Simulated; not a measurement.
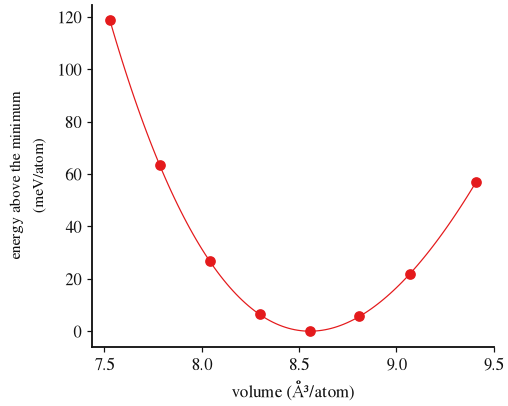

The picture above shows the energy above the minimum against volume.

How it was computed, with an electronic-structure code: third-order Birch-Murnaghan fit to density functional energies at scaled volumes of the given relaxed cell, shape and atoms relaxed at each volume (as far as symmetry leaves them free); energies count from the fitted minimum; plane waves with PAW datasets, Γ-centred k mesh. Level: PBE, no spin polarisation.

Q: For which of these solids was it computed?
A. V, Fm-3m (No. 225)
B. NaMgF₃, Pm-3m (No. 221)
C. TiB₂, P6/mmm (No. 191)

A: C, TiB₂: energy above the minimum from 0.0 meV/atom to 118.7 meV/atom, V0 8.556 Å³/atom, B0 250 GPa. The others give: V, energy above the minimum from 0.0 meV/atom to 134.4 meV/atom, V0 13.89 Å³/atom, B0 176 GPa; NaMgF₃, energy above the minimum from 0.0 meV/atom to 48.6 meV/atom, V0 12.37 Å³/atom, B0 69.2 GPa.

Cost: 24 of the runs behind this took 1.5 to 21 s of wall time each (median 2.2 s), on one thread of Arm Neoverse V1 or Arm Neoverse V2. The hosts were shared, so the times are rough. The program was a development build.
